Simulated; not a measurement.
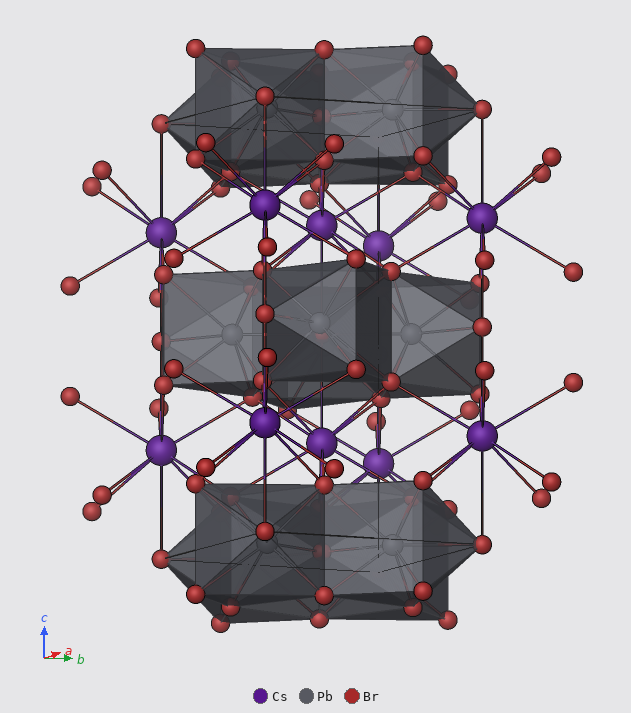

The crystal in a polyhedral representation, seen from a general direction. Atoms at the boundary of the conventional unit cell (the box) are drawn once for each face, edge or corner they touch. A few atoms beyond the faces are included.

Cell constants: a = 8.53 Å, b = 8.53 Å, c = 15.55 Å, α = 90.00°, β = 90.00°, γ = 90.00°.

Bond cut-offs: Br–Cs up to 4.73 Å, Br–Pb up to 3.46 Å (cut-off distances).

The composition is CsPb$_{2}$Br$_{5}$.

To which lattice type does it belong?

Answer. Body-centred tetragonal.

What does the coordination shell of Pb look like?

Answer. Each Pb has eight Br at about 2.9 to 3.4 Å.

What are the neighbours of Cs?

Answer. Ten Br at about 3.8 to 3.9 Å.

Its origin is a structure listed in the Materials Project. Earlier steps of the study may have refined or changed the cell and positions. A calculation with the program used it as input.

Cost: the r2SCAN single point behind this (16 atoms in its input) took 11 s of wall time on one NVIDIA H100 GPU, with 2 threads of AMD EPYC 7R13 (Zen 3). The host was shared, so the time is rough. The program was a development build.
